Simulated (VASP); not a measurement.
## Molecular dynamics, with input and output: Al3Cu2 (part 7 of 9)

The same run, continued: Al3Cu2 (P-3m1, 20 atoms in the cell); Kohn-Sham DFT of a periodic cell, PBE, VASP PAW PBE potentials, recommended, no spin polarisation (VASP 6.6.1); cutoff 420 eV, 2×2×2 k-mesh, methfessel-paxton of 0.2 eV. The structure derives from a Materials Project entry.

Geometry of the input (Å; fractional positions):
```
8.1839  0.0000  0.0000
-4.0920  7.0875  0.0000
0.0000  0.0000  4.9928
Cu 0.3333  0.1667  0.1605
Cu 0.3333  0.6667  0.1605
Cu 0.8333  0.1667  0.1605
Cu 0.8333  0.6667  0.1605
Cu 0.1667  0.3333  0.8395
Cu 0.1667  0.8333  0.8395
Cu 0.6667  0.3333  0.8395
Cu 0.6667  0.8333  0.8395
Al 0.3333  0.1667  0.6501
Al 0.3333  0.6667  0.6501
Al 0.8333  0.1667  0.6501
Al 0.8333  0.6667  0.6501
Al 0.1667  0.3333  0.3499
Al 0.1667  0.8333  0.3499
Al 0.6667  0.3333  0.3499
Al 0.6667  0.8333  0.3499
Al 0.0000  0.0000  0.0000
Al -0.0000  0.5000  0.0000
Al 0.5000  0.0000  0.0000
Al 0.5000  0.5000  0.0000
```

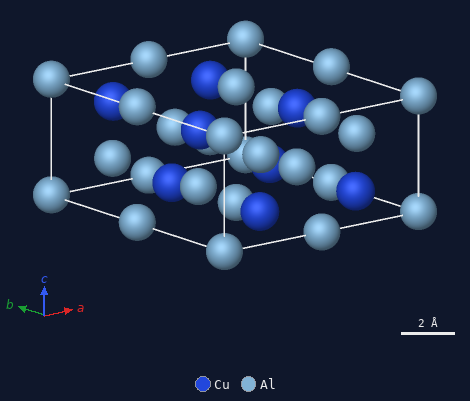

*The geometry at step 21 of the log (spheres-only view of the cell of the calculation, seen at an oblique angle).*

### Trajectory as extended XYZ, continued
```
20
Lattice="8.1839 0.0000 0.0000 -4.0920 7.0875 0.0000 0.0000 0.0000 4.9928" Properties=species:S:1:pos:R:3:forces:R:3 step=13 energy=-77.52511 temperature=215.3
Cu    2.0251    1.1608    0.7948    0.2625   0.0772   0.2845
Cu   -0.0416    4.7512    0.7949    0.3024  -0.0427  -0.5291
Cu    6.1053    1.2130    0.7844    0.3671  -0.4033   0.1191
Cu    4.0744    4.7465    0.7605    0.0420   0.0342   0.0018
Cu    0.0275    2.3560    4.1751   -0.0748   0.3795   0.0034
Cu   -2.0402    5.8855    4.1926    0.1224  -0.1487   0.3562
Cu    4.1246    2.3634    4.2231   -0.2957   0.0746  -0.2470
Cu    2.0607    5.8945    4.2195    0.0620   0.1479   0.2505
Al    2.0191    1.0901    3.2871    0.2034   0.4628  -0.4435
Al    0.0343    4.7260    3.1917   -0.1297  -0.0595   0.7115
Al    6.1413    1.2301    3.2463    0.1630  -0.2659  -0.0531
Al    4.1099    4.7442    3.2170   -0.1018  -0.2343   0.2077
Al    0.0024    2.4133    1.7116    0.0439  -0.2627   0.1563
Al   -2.0659    5.8561    1.7629    0.0515   0.2924  -0.2868
Al    4.0928    2.3075    1.7505   -0.2746   0.2548   0.2035
Al    2.0426    5.8665    1.7999    0.0287   0.3703  -0.5097
Al    0.0341    0.0642    4.9774   -0.4914  -0.5937   0.0961
Al    6.1039    3.5127    0.0595    0.4284   0.4380  -0.2106
Al    4.1206    0.0382    4.9801   -0.2784  -0.5034   0.0070
Al    2.0842    3.5392    0.0345   -0.4396  -0.0068  -0.1200
20
Lattice="8.1839 0.0000 0.0000 -4.0920 7.0875 0.0000 0.0000 0.0000 4.9928" Properties=species:S:1:pos:R:3:forces:R:3 step=15 energy=-77.47250 temperature=194.2
Cu    2.0223    1.1578    0.7942    0.3000   0.0919   0.3326
Cu   -0.0475    4.7552    0.7929    0.3443  -0.0511  -0.5575
Cu    6.1009    1.2172    0.7820    0.4155  -0.4522   0.1517
Cu    4.0718    4.7499    0.7541    0.0487   0.0361   0.0303
Cu    0.0316    2.3556    4.1727   -0.0829   0.4204  -0.0153
Cu   -2.0391    5.8821    4.1934    0.1312  -0.1674   0.3729
Cu    4.1291    2.3636    4.2276   -0.3313   0.0833  -0.2903
Cu    2.0630    5.8929    4.2243    0.0662   0.1657   0.2505
Al    2.0158    1.0778    3.2918    0.2264   0.5244  -0.5075
Al    0.0391    4.7259    3.1864   -0.1494  -0.0647   0.7697
Al    6.1425    1.2366    3.2463    0.1787  -0.2959  -0.0718
Al    4.1123    4.7462    3.2135   -0.1198  -0.2622   0.2202
Al    0.0030    2.4201    1.7067    0.0482  -0.2995   0.1775
Al   -2.0688    5.8495    1.7641    0.0605   0.3269  -0.3019
Al    4.0919    2.3000    1.7517   -0.3042   0.2776   0.2392
Al    2.0421    5.8618    1.8059    0.0333   0.4049  -0.5488
Al    0.0374    0.0718    4.9755   -0.5523  -0.6696   0.1076
Al    6.1004    3.5097    0.0678    0.4687   0.4895  -0.2270
Al    4.1239    0.0420    4.9782   -0.3124  -0.5522   0.0086
Al    2.0883    3.5385    0.0393   -0.4843  -0.0127  -0.1353
20
Lattice="8.1839 0.0000 0.0000 -4.0920 7.0875 0.0000 0.0000 0.0000 4.9928" Properties=species:S:1:pos:R:3:forces:R:3 step=16 energy=-77.44664 temperature=183.8
Cu    2.0210    1.1563    0.7939    0.3168   0.0980   0.3538
Cu   -0.0504    4.7571    0.7918    0.3643  -0.0555  -0.5682
Cu    6.0988    1.2192    0.7808    0.4364  -0.4770   0.1671
Cu    4.0705    4.7516    0.7509    0.0529   0.0348   0.0441
Cu    0.0336    2.3555    4.1715   -0.0865   0.4384  -0.0262
Cu   -2.0385    5.8804    4.1940    0.1348  -0.1745   0.3793
Cu    4.1313    2.3638    4.2298   -0.3498   0.0876  -0.3117
Cu    2.0642    5.8922    4.2268    0.0670   0.1744   0.2476
Al    2.0142    1.0720    3.2939    0.2369   0.5541  -0.5346
Al    0.0414    4.7258    3.1841   -0.1584  -0.0654   0.7980
Al    6.1432    1.2397    3.2463    0.1876  -0.3083  -0.0785
Al    4.1134    4.7471    3.2119   -0.1264  -0.2738   0.2222
Al    0.0033    2.4233    1.7044    0.0482  -0.3181   0.1911
Al   -2.0702    5.8464    1.7645    0.0659   0.3468  -0.3054
Al    4.0912    2.2964    1.7525   -0.3169   0.2909   0.2510
Al    2.0419    5.8597    1.8086    0.0354   0.4261  -0.5687
Al    0.0388    0.0752    4.9745   -0.5802  -0.7004   0.1115
Al    6.0989    3.5084    0.0719    0.4888   0.5129  -0.2393
Al    4.1254    0.0436    4.9772   -0.3227  -0.5751   0.0053
Al    2.0901    3.5381    0.0417   -0.5039  -0.0196  -0.1430
20
Lattice="8.1839 0.0000 0.0000 -4.0920 7.0875 0.0000 0.0000 0.0000 4.9928" Properties=species:S:1:pos:R:3:forces:R:3 step=17 energy=-77.42152 temperature=173.8
Cu    2.0197    1.1548    0.7938    0.3332   0.1051   0.3733
Cu   -0.0532    4.7591    0.7906    0.3823  -0.0589  -0.5764
Cu    6.0967    1.2211    0.7796    0.4562  -0.4982   0.1812
Cu    4.0692    4.7532    0.7478    0.0571   0.0333   0.0573
Cu    0.0356    2.3555    4.1703   -0.0899   0.4563  -0.0352
Cu   -2.0379    5.8786    4.1945    0.1382  -0.1808   0.3849
Cu    4.1335    2.3639    4.2319   -0.3680   0.0915  -0.3302
Cu    2.0655    5.8915    4.2293    0.0667   0.1821   0.2417
Al    2.0128    1.0663    3.2958    0.2501   0.5812  -0.5579
Al    0.0437    4.7257    3.1821   -0.1645  -0.0675   0.8173
Al    6.1439    1.2426    3.2462    0.1959  -0.3231  -0.0853
Al    4.1145    4.7479    3.2103   -0.1340  -0.2841   0.2267
Al    0.0036    2.4265    1.7021    0.0493  -0.3341   0.2036
Al   -2.0716    5.8435    1.7649    0.0707   0.3641  -0.3092
Al    4.0905    2.2930    1.7533   -0.3289   0.3064   0.2624
Al    2.0418    5.8578    1.8111    0.0393   0.4423  -0.5793
Al    0.0400    0.0784    4.9737   -0.6053  -0.7294   0.1166
Al    6.0975    3.5073    0.0758    0.5050   0.5350  -0.2506
Al    4.1267    0.0451    4.9763   -0.3370  -0.5962   0.0050
Al    2.0917    3.5378    0.0440   -0.5203  -0.0227  -0.1489
20
Lattice="8.1839 0.0000 0.0000 -4.0920 7.0875 0.0000 0.0000 0.0000 4.9928" Properties=species:S:1:pos:R:3:forces:R:3 step=18 energy=-77.39745 temperature=164.2
Cu    2.0185    1.1534    0.7936    0.3488   0.1119   0.3907
Cu   -0.0560    4.7611    0.7893    0.4027  -0.0641  -0.5812
Cu    6.0947    1.2230    0.7784    0.4765  -0.5198   0.1957
Cu    4.0679    4.7550    0.7446    0.0605   0.0321   0.0704
Cu    0.0376    2.3555    4.1691   -0.0939   0.4709  -0.0440
Cu   -2.0373    5.8768    4.1952    0.1402  -0.1861   0.3885
Cu    4.1355    2.3641    4.2340   -0.3844   0.0956  -0.3474
Cu    2.0667    5.8908    4.2318    0.0667   0.1888   0.2349
Al    2.0114    1.0609    3.2975    0.2597   0.6052  -0.5813
Al    0.0459    4.7256    3.1805   -0.1720  -0.0669   0.8308
Al    6.1447    1.2455    3.2461    0.2020  -0.3324  -0.0929
Al    4.1155    4.7485    3.2088   -0.1428  -0.2964   0.2311
Al    0.0040    2.4295    1.6998    0.0500  -0.3464   0.2158
Al   -2.0729    5.8406    1.7651    0.0724   0.3784  -0.3112
Al    4.0896    2.2896    1.7542   -0.3393   0.3182   0.2739
Al    2.0416    5.8560    1.8134    0.0413   0.4602  -0.5934
Al    0.0409    0.0813    4.9728   -0.6287  -0.7524   0.1173
Al    6.0964    3.5064    0.0797    0.5179   0.5529  -0.2598
Al    4.1280    0.0463    4.9753   -0.3451  -0.6124   0.0013
Al    2.0932    3.5374    0.0462   -0.5372  -0.0275  -0.1581
20
Lattice="8.1839 0.0000 0.0000 -4.0920 7.0875 0.0000 0.0000 0.0000 4.9928" Properties=species:S:1:pos:R:3:forces:R:3 step=20 energy=-77.35357 temperature=146.9
Cu    2.0162    1.1505    0.7936    0.3724   0.1241   0.4173
Cu   -0.0613    4.7649    0.7864    0.4424  -0.0731  -0.5782
Cu    6.0910    1.2264    0.7762    0.5082  -0.5564   0.2231
Cu    4.0653    4.7584    0.7383    0.0696   0.0269   0.1000
Cu    0.0416    2.3558    4.1666   -0.1004   0.4922  -0.0574
Cu   -2.0360    5.8731    4.1966    0.1397  -0.1932   0.3909
Cu    4.1396    2.3645    4.2381   -0.4140   0.1024  -0.3726
Cu    2.0692    5.8895    4.2370    0.0656   0.2008   0.2194
Al    2.0089    1.0506    3.3003    0.2761   0.6563  -0.6217
Al    0.0501    4.7253    3.1780   -0.1885  -0.0693   0.8501
Al    6.1466    1.2509    3.2457    0.2114  -0.3497  -0.1039
Al    4.1175    4.7496    3.2061   -0.1577  -0.3186   0.2349
Al    0.0047    2.4351    1.6956    0.0509  -0.3752   0.2352
Al   -2.0756    5.8353    1.7651    0.0816   0.4070  -0.3066
Al    4.0875    2.2832    1.7564   -0.3546   0.3381   0.2890
Al    2.0413    5.8528    1.8173    0.0415   0.4902  -0.6089
Al    0.0421    0.0863    4.9712   -0.6608  -0.7891   0.1235
Al    6.0946    3.5052    0.0872    0.5372   0.5773  -0.2796
Al    4.1301    0.0481    4.9734   -0.3670  -0.6362  -0.0011
Al    2.0954    3.5366    0.0505   -0.5613  -0.0377  -0.1727
20
Lattice="8.1839 0.0000 0.0000 -4.0920 7.0875 0.0000 0.0000 0.0000 4.9928" Properties=species:S:1:pos:R:3:forces:R:3 step=21 energy=-77.33418 temperature=139.2
Cu    2.0151    1.1491    0.7936    0.3830   0.1291   0.4275
Cu   -0.0639    4.7669    0.7848    0.4621  -0.0785  -0.5728
Cu    6.0892    1.2281    0.7752    0.5223  -0.5741   0.2346
Cu    4.0640    4.7601    0.7351    0.0720   0.0224   0.1148
Cu    0.0436    2.3561    4.1653   -0.1042   0.4983  -0.0642
Cu   -2.0353    5.8711    4.1974    0.1382  -0.1946   0.3883
Cu    4.1415    2.3647    4.2400   -0.4267   0.1049  -0.3832
Cu    2.0704    5.8889    4.2397    0.0634   0.2065   0.2065
Al    2.0078    1.0458    3.3013    0.2840   0.6754  -0.6344
Al    0.0521    4.7251    3.1772   -0.1958  -0.0696   0.8539
Al    6.1476    1.2533    3.2455    0.2140  -0.3595  -0.1073
Al    4.1183    4.7499    3.2049   -0.1635  -0.3277   0.2340
Al    0.0051    2.4378    1.6936    0.0507  -0.3895   0.2474
Al   -2.0768    5.8329    1.7650    0.0869   0.4214  -0.3020
Al    4.0862    2.2802    1.7577   -0.3614   0.3492   0.2920
Al    2.0412    5.8515    1.8190    0.0436   0.5025  -0.6139
Al    0.0424    0.0884    4.9705   -0.6737  -0.8054   0.1275
Al    6.0941    3.5049    0.0908    0.5432   0.5859  -0.2872
Al    4.1310    0.0486    4.9725   -0.3762  -0.6435  -0.0023
Al    2.0963    3.5362    0.0526   -0.5720  -0.0440  -0.1782
20
Lattice="8.1839 0.0000 0.0000 -4.0920 7.0875 0.0000 0.0000 0.0000 4.9928" Properties=species:S:1:pos:R:3:forces:R:3 step=22 energy=-77.31673 temperature=132.4
Cu    2.0141    1.1477    0.7938    0.3923   0.1342   0.4358
Cu   -0.0664    4.7688    0.7832    0.4819  -0.0851  -0.5630
Cu    6.0876    1.2296    0.7741    0.5347  -0.5868   0.2450
Cu    4.0628    4.7618    0.7320    0.0771   0.0172   0.1295
Cu    0.0455    2.3564    4.1641   -0.1073   0.5037  -0.0708
Cu   -2.0346    5.8692    4.1983    0.1362  -0.1947   0.3838
Cu    4.1433    2.3650    4.2419   -0.4371   0.1065  -0.3910
Cu    2.0717    5.8883    4.2424    0.0620   0.2117   0.1930
Al    2.0068    1.0413    3.3022    0.2911   0.6941  -0.6452
Al    0.0541    4.7249    3.1767   -0.2003  -0.0691   0.8554
Al    6.1487    1.2557    3.2452    0.2156  -0.3696  -0.1097
Al    4.1192    4.7501    3.2038   -0.1692  -0.3362   0.2333
Al    0.0055    2.4403    1.6917    0.0492  -0.4014   0.2590
Al   -2.0781    5.8306    1.7648    0.0916   0.4347  -0.2978
Al    4.0849    2.2773    1.7590   -0.3636   0.3581   0.2945
Al    2.0411    5.8504    1.8204    0.0442   0.5159  -0.6173
Al    0.0424    0.0902    4.9698   -0.6832  -0.8172   0.1305
Al    6.0937    3.5048    0.0943    0.5471   0.5905  -0.2972
Al    4.1318    0.0490    4.9715   -0.3846  -0.6482  -0.0045
Al    2.0969    3.5358    0.0546   -0.5775  -0.0484  -0.1803
20
Lattice="8.1839 0.0000 0.0000 -4.0920 7.0875 0.0000 0.0000 0.0000 4.9928" Properties=species:S:1:pos:R:3:forces:R:3 step=23 energy=-77.30140 temperature=126.5
Cu    2.0131    1.1463    0.7940    0.4006   0.1391   0.4411
Cu   -0.0689    4.7707    0.7814    0.5009  -0.0923  -0.5519
Cu    6.0859    1.2310    0.7731    0.5455  -0.5994   0.2560
Cu    4.0615    4.7636    0.7289    0.0817   0.0118   0.1443
Cu    0.0475    2.3569    4.1628   -0.1112   0.5054  -0.0740
Cu   -2.0339    5.8673    4.1992    0.1332  -0.1929   0.3786
Cu    4.1451    2.3652    4.2438   -0.4479   0.1070  -0.3992
Cu    2.0730    5.8878    4.2451    0.0606   0.2169   0.1784
Al    2.0059    1.0369    3.3028    0.2958   0.7130  -0.6548
Al    0.0559    4.7246    3.1765   -0.2022  -0.0681   0.8509
Al    6.1499    1.2580    3.2449    0.2180  -0.3788  -0.1105
Al    4.1199    4.7502    3.2027   -0.1756  -0.3451   0.2301
Al    0.0059    2.4426    1.6899    0.0503  -0.4121   0.2647
Al   -2.0793    5.8285    1.7645    0.0947   0.4446  -0.2891
Al    4.0834    2.2745    1.7605   -0.3669   0.3655   0.2977
Al    2.0410    5.8495    1.8216    0.0453   0.5269  -0.6148
Al    0.0422    0.0918    4.9692   -0.6878  -0.8238   0.1318
Al    6.0935    3.5050    0.0977    0.5474   0.5941  -0.3049
Al    4.1324    0.0491    4.9706   -0.3914  -0.6485  -0.0059
Al    2.0974    3.5353    0.0566   -0.5810  -0.0524  -0.1859
20
Lattice="8.1839 0.0000 0.0000 -4.0920 7.0875 0.0000 0.0000 0.0000 4.9928" Properties=species:S:1:pos:R:3:forces:R:3 step=24 energy=-77.28830 temperature=121.5
Cu    2.0123    1.1450    0.7942    0.4068   0.1428   0.4442
Cu   -0.0712    4.7726    0.7796    0.5214  -0.1006  -0.5355
Cu    6.0844    1.2324    0.7722    0.5541  -0.6101   0.2651
Cu    4.0603    4.7653    0.7258    0.0857   0.0051   0.1591
Cu    0.0494    2.3574    4.1615   -0.1159   0.5051  -0.0771
Cu   -2.0331    5.8653    4.2002    0.1278  -0.1918   0.3727
Cu    4.1468    2.3655    4.2455   -0.4576   0.1075  -0.4053
Cu    2.0743    5.8873    4.2478    0.0584   0.2199   0.1638
Al    2.0051    1.0329    3.3032    0.3002   0.7283  -0.6613
Al    0.0577    4.7243    3.1767   -0.2098  -0.0675   0.8427
Al    6.1512    1.2601    3.2446    0.2204  -0.3840  -0.1140
Al    4.1206    4.7502    3.2017   -0.1804  -0.3527   0.2265
Al    0.0064    2.4449    1.6882    0.0500  -0.4203   0.2712
Al   -2.0805    5.8265    1.7640    0.0977   0.4545  -0.2820
Al    4.0817    2.2718    1.7620   -0.3669   0.3737   0.2948
Al    2.0409    5.8487    1.8226    0.0437   0.5361  -0.6105
Al    0.0417    0.0930    4.9686   -0.6886  -0.8277   0.1313
Al    6.0935    3.5053    0.1010    0.5445   0.5915  -0.3126
Al    4.1328    0.0489    4.9696   -0.3957  -0.6443  -0.0071
Al    2.0976    3.5349    0.0585   -0.5808  -0.0572  -0.1895
20
Lattice="8.1839 0.0000 0.0000 -4.0920 7.0875 0.0000 0.0000 0.0000 4.9928" Properties=species:S:1:pos:R:3:forces:R:3 step=26 energy=-77.26898 temperature=114.3
Cu    2.0107    1.1423    0.7950    0.4137   0.1477   0.4415
Cu   -0.0757    4.7764    0.7757    0.5587  -0.1168  -0.4940
Cu    6.0816    1.2348    0.7704    0.5639  -0.6252   0.2802
Cu    4.0579    4.7688    0.7197    0.0922  -0.0128   0.1898
Cu    0.0532    2.3586    4.1589   -0.1226   0.4988  -0.0807
Cu   -2.0315    5.8612    4.2023    0.1171  -0.1795   0.3525
Cu    4.1500    2.3661    4.2489   -0.4724   0.1070  -0.4090
Cu    2.0769    5.8863    4.2534    0.0486   0.2281   0.1257
Al    2.0039    1.0255    3.3032    0.3069   0.7547  -0.6588
Al    0.0611    4.7237    3.1778   -0.2210  -0.0635   0.8158
Al    6.1540    1.2639    3.2438    0.2177  -0.3945  -0.1140
Al    4.1218    4.7498    3.2000   -0.1903  -0.3632   0.2183
Al    0.0073    2.4488    1.6850    0.0470  -0.4309   0.2798
Al   -2.0828    5.8230    1.7628    0.1036   0.4682  -0.2581
Al    4.0781    2.2669    1.7655   -0.3636   0.3792   0.2866
Al    2.0408    5.8478    1.8240    0.0405   0.5502  -0.5945
Al    0.0400    0.0945    4.9676   -0.6836  -0.8193   0.1313
Al    6.0941    3.5066    0.1072    0.5306   0.5778  -0.3250
Al    4.1333    0.0479    4.9677   -0.4007  -0.6240  -0.0097
Al    2.0975    3.5339    0.0620   -0.5777  -0.0648  -0.1967
20
Lattice="8.1839 0.0000 0.0000 -4.0920 7.0875 0.0000 0.0000 0.0000 4.9928" Properties=species:S:1:pos:R:3:forces:R:3 step=27 energy=-77.26275 temperature=112.1
Cu    2.0099    1.1410    0.7954    0.4147   0.1482   0.4362
Cu   -0.0779    4.7782    0.7737    0.5796  -0.1263  -0.4682
Cu    6.0803    1.2359    0.7696    0.5662  -0.6289   0.2860
Cu    4.0567    4.7705    0.7167    0.0953  -0.0234   0.2051
Cu    0.0551    2.3593    4.1576   -0.1250   0.4923  -0.0807
Cu   -2.0307    5.8591    4.2035    0.1103  -0.1722   0.3389
Cu    4.1516    2.3664    4.2505   -0.4790   0.1060  -0.4089
Cu    2.0782    5.8859    4.2563    0.0426   0.2315   0.1032
Al    2.0034    1.0223    3.3029    0.3087   0.7626  -0.6550
Al    0.0627    4.7234    3.1789   -0.2268  -0.0609   0.7950
Al    6.1555    1.2656    3.2434    0.2125  -0.3971  -0.1136
Al    4.1223    4.7494    3.1993   -0.1938  -0.3669   0.2125
Al    0.0078    2.4506    1.6836    0.0475  -0.4362   0.2837
Al   -2.0838    5.8215    1.7621    0.1065   0.4744  -0.2442
Al    4.0760    2.2647    1.7674   -0.3576   0.3811   0.2808
Al    2.0408    5.8477    1.8243    0.0384   0.5561  -0.5835
Al    0.0388    0.0949    4.9671   -0.6750  -0.8110   0.1304
Al    6.0946    3.5076    0.1102    0.5211   0.5623  -0.3323
Al    4.1334    0.0471    4.9667   -0.3997  -0.6083  -0.0129
Al    2.0971    3.5333    0.0637   -0.5725  -0.0709  -0.1993
20
Lattice="8.1839 0.0000 0.0000 -4.0920 7.0875 0.0000 0.0000 0.0000 4.9928" Properties=species:S:1:pos:R:3:forces:R:3 step=28 energy=-77.25871 temperature=110.9
Cu    2.0093    1.1397    0.7960    0.4136   0.1499   0.4301
Cu   -0.0799    4.7801    0.7715    0.5989  -0.1356  -0.4413
Cu    6.0792    1.2369    0.7688    0.5670  -0.6322   0.2917
Cu    4.0555    4.7722    0.7137    0.0984  -0.0363   0.2213
Cu    0.0569    2.3601    4.1563   -0.1279   0.4831  -0.0791
Cu   -2.0299    5.8570    4.2047    0.1022  -0.1621   0.3243
Cu    4.1530    2.3667    4.2520   -0.4835   0.1045  -0.4067
Cu    2.0795    5.8856    4.2591    0.0354   0.2326   0.0821
Al    2.0031    1.0192    3.3023    0.3074   0.7656  -0.6432
Al    0.0642    4.7230    3.1802   -0.2314  -0.0585   0.7711
Al    6.1571    1.2671    3.2428    0.2107  -0.3994  -0.1127
Al    4.1228    4.7489    3.1986   -0.1986  -0.3708   0.2042
Al    0.0084    2.4522    1.6822    0.0471  -0.4417   0.2866
Al   -2.0849    5.8202    1.7613    0.1078   0.4779  -0.2295
Al    4.0738    2.2626    1.7694   -0.3476   0.3832   0.2722
Al    2.0407    5.8477    1.8245    0.0359   0.5603  -0.5698
Al    0.0374    0.0949    4.9668   -0.6628  -0.7950   0.1284
Al    6.0954    3.5088    0.1130    0.5061   0.5459  -0.3375
Al    4.1333    0.0461    4.9657   -0.3978  -0.5900  -0.0137
Al    2.0965    3.5328    0.0653   -0.5663  -0.0772  -0.2011
```

Cost: the PBE dynamics run behind this (20 atoms in its input) took 13 min on one MPI rank of Intel Xeon 6975P-C (Granite Rapids). Launch command: `mpirun -np 1 vasp_std > vasp.out`. The host was shared, so the time is rough.
